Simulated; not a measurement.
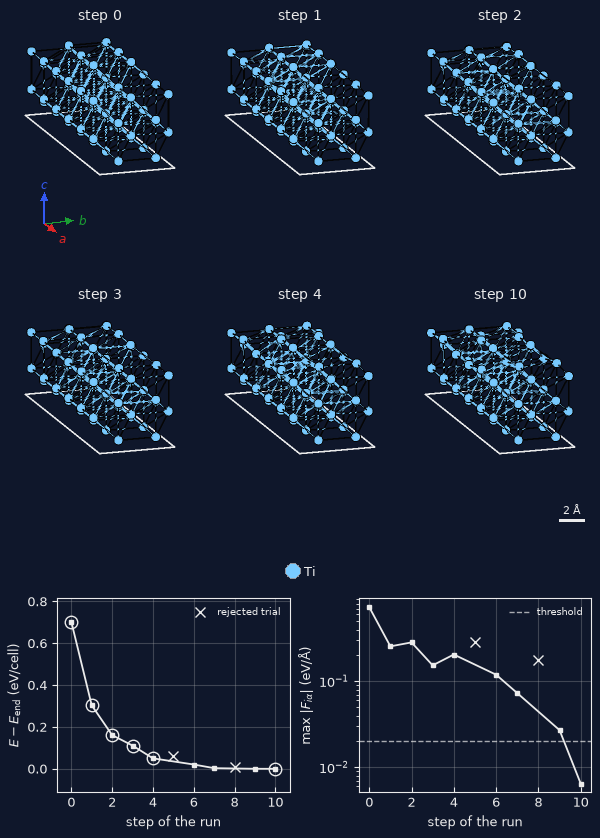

Frames of a constrained relaxation of a slab of composition Ti (cut from the Im-3m phase), marked on the history of the run. Style: ball-and-stick. Shown: the 1 × 2 repeat of the cell, outlined in the plane, without the vacuum (origin shifted), slightly off an axis.

Case: stripe over 3 of 6 cells, two steps. 12 atoms are held fixed.

Method: DFT PBE, scalar-relativistic, plane waves, PAW. Set-up: plane-wave cutoff 420 eV; k-point mesh 2 × 10 × 1; occupations gaussian; smearing width 0.1 eV; no spin polarisation; dipole correction; atoms relaxed in a fixed cell; force threshold 0.02 eV/Å; at most 45 steps.

Question: What happens along the run?

Answer: A Ti atom moves most: 0.51 Å along the normal (−c). The cell doesn't change. Among the contacts that change: Ti–Ti 3.256 → 2.836 Å, Ti–Ti 3.256 → 2.881 Å, Ti–Ti 3.256 → 3.523 Å, Ti–Ti 3.256 → 3.016 Å. Over 8 accepted moves (10 points after the start) the energy falls by 0.703 eV per cell of the calculation. Largest force component left free by the constraints: 0.73 eV/Å at the start, 0.0065 eV/Å at the end. The line search rejected the trial steps at points 5, 8 of the run, counted from 0. From step 0 to 1: Ti atoms move most (0.19 Å), energy −0.399 eV per cell of the calculation. From step 1 to 2: Ti atoms move most (0.19 Å), energy −0.142 eV per cell of the calculation. From step 2 to 3: Ti atoms move most (0.08 Å), energy −50.1 meV per cell of the calculation. From step 3 to 4: a Ti atom moves most (0.17 Å), energy −61.0 meV per cell of the calculation. From step 4 to 10: Ti atoms move most (0.09 Å), energy −50.1 meV per cell of the calculation.

| step | E − E(0), meV/atom | largest force component, eV/Å | note |
| --- | --- | --- | --- |
| 0 | 0.00 | 0.7295 |  |
| 1 | -14.79 | 0.2549 |  |
| 2 | -20.06 | 0.2833 |  |
| 3 | -21.92 | 0.1533 |  |
| 4 | -24.18 | 0.2049 |  |
| 5 | -23.84 | 0.2835 | rejected |
| 6 | -25.27 | 0.1194 |  |
| 7 | -25.92 | 0.0729 |  |
| 8 | -25.73 | 0.1791 | rejected |
| 9 | -26.02 | 0.0271 |  |
| 10 | -26.03 | 0.0065 |  |

Cost: a run of the PBE relaxation behind this (27 atoms in its input) needed 13 min on 4 threads of Intel Xeon 6975P-C (Granite Rapids), with a peak memory of 5 GiB. Launch command: `dft run input.yaml --threads 4 --pin off --max-ram 9216MiB --backend cpu --events-out ev --progress --plain --runs-dir out`. The host was shared with other jobs. The program was a development build.
